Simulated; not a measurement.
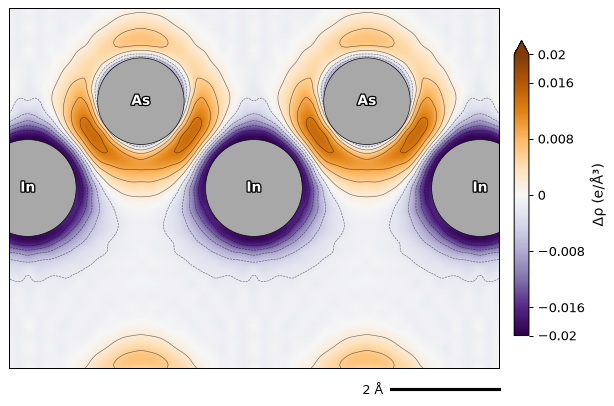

InGaAs2. Difference of the valence pseudo-densities of two functionals at the same geometry, on the (010) plane of the calculation cell: one of LDA and r2SCAN less the other.

Both computed with an electronic-structure code (plane waves, PAW), on the same k-point mesh. Grey discs cover the atomic cores.

```
CELL_PARAMETERS angstrom
4.20908 0.00000 0.00000
0.00000 4.20908 0.00000
0.00000 0.00000 5.99974
ATOMIC_POSITIONS crystal
In 0.00000 0.00000 0.50000
Ga 0.50000 0.50000 0.00000
As 0.50000 0.00000 0.76927
As 0.00000 0.50000 0.23073
```

Which was subtracted from which, and what does the map show?

It is r2SCAN less LDA. Against LDA, r2SCAN gives less density around In (−0.015 e/Å³ on average at 1.1 Å from the nucleus), more density around As (+0.005 e/Å³ on average at 1.0 Å from the nucleus) and a change of +0.008 e/Å³ at the midpoint of In–As.

Cost: one of the runs behind this, the LDA single point (4 atoms in its input), took 65 s on one thread of AMD EPYC 9R45 (Zen 5), with a peak memory of 0.85 GiB. The host was shared, and the program was a development build.
